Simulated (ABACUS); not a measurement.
Consider Tl$_{2}$S.

The calculation's input:

```
INPUT_PARAMETERS
suffix              Tl2S
calculation         scf
basis_type          pw
pseudo_dir          ./
symmetry            1
dft_functional      pbe
ecutwfc             61
pseudo_rcut         10
nspin               1
nbands              20
ks_solver           dav
smearing_method     fd
smearing_sigma      0.00367493
scf_thr             1e-08
scf_nmax            100
mixing_type         broyden
mixing_beta         0.7
cal_force           1
cal_stress          1
out_chg             1
out_pot             2
out_elf             1
```

Launched as:

```sh
OMP_NUM_THREADS=1 mpirun -np 4 abacus > log
```

Below, planes, directions and counts refer to the conventional cell (a = 4.05 Å, b = 4.05 Å, c = 6.06 Å, α = 90.00°, β = 90.00°, γ = 120.00°).

Space group P1; changed on purpose from its base cell (atoms moved at random by about 0.05 A); not relaxed (largest force 0.6 eV/Å); computed pressure about 5 GPa in this cell.

The calculation used Kohn-Sham DFT of a periodic cell, PBE, PseudoDojo NC SR 0.4.1 PBE standard in ABACUS 3.10.1.

> What will maps of the valence pseudo-density and electron localisation function show?

Tl–S (2.78 Å): ρ at the midpoint is about 0.29 e/Å³; the ELF peaks at about 0.85 in the valence shell of S, 0.8 Å from its nucleus, and drops to about 0.20 between the two atoms.
Tl–S (2.86 Å): ρ is about 0.25 e/Å³ halfway; the ELF peaks at about 0.85 in the valence shell of S, 0.8 Å from its nucleus, and drops to about 0.20 between the two atoms.

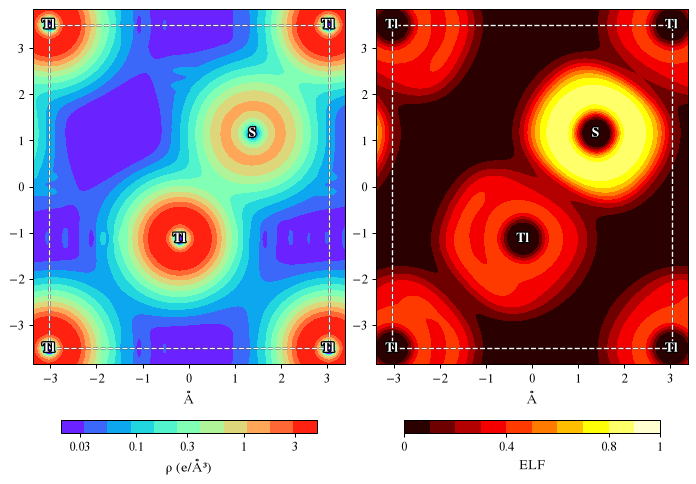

Computed valence pseudo-density and electron localisation function on the (110) plane of the conventional cell, in this order. 

The PBE single point behind this (3 atoms in its input) took 1.8 min of wall time on 4 MPI ranks of Intel Xeon Platinum 8488C (Sapphire Rapids). The host was shared with other jobs.
